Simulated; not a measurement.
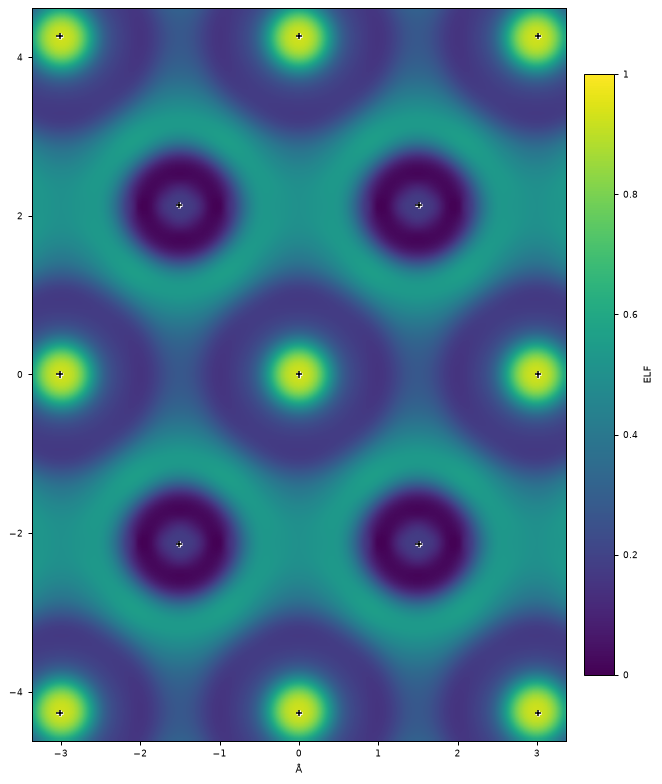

The ELF on a plane through atoms (crosses mark nuclei in the plane).

These are results of Kohn-Sham DFT of a periodic cell, HSE06, built-in PAW, not measurements.

Candidates:
A. WO3, a = 3.78 Å, b = 3.78 Å, c = 3.78 Å, α = 90.00°, β = 90.00°, γ = 90.00°. Space group Pm-3m; a cell that goes back to a database of computed crystals (as listed there, or changed since), not necessarily the ambient phase.
B. AlCu, a = 3.02 Å, b = 3.02 Å, c = 3.02 Å, α = 90.00°, β = 90.00°, γ = 90.00°. Space group Pm-3m; a cell that goes back to a database of computed crystals (as listed there, or changed since), not necessarily the ambient phase; computed pressure about −2 GPa in this cell.
C. CuPt, a = 2.76 Å, b = 2.76 Å, c = 12.90 Å, α = 90.00°, β = 90.00°, γ = 120.00°. Space group R-3m; a cell that goes back to a database of computed crystals (as listed there, or changed since), not necessarily the ambient phase; computed pressure about −6 GPa in this cell.

Q: Which candidate gave the map?

A: Candidate B: AlCu on the (101̄) plane of the conventional cell, which holds Cu and Al. Al–Cu (2.61 Å): the ELF is about 0.40 at the midpoint.

Wall time of the runs: HSE06 single point (2 runs, 2 atoms), 14 to 34 s each; HSE06 cell relaxation (4 atoms), 40 s. They ran on one NVIDIA H100 GPU, with 2 threads of AMD EPYC 7R13 (Zen 3). The times give a sense of scale, and aren't a controlled comparison. The hosts were shared, and the program was a development build.
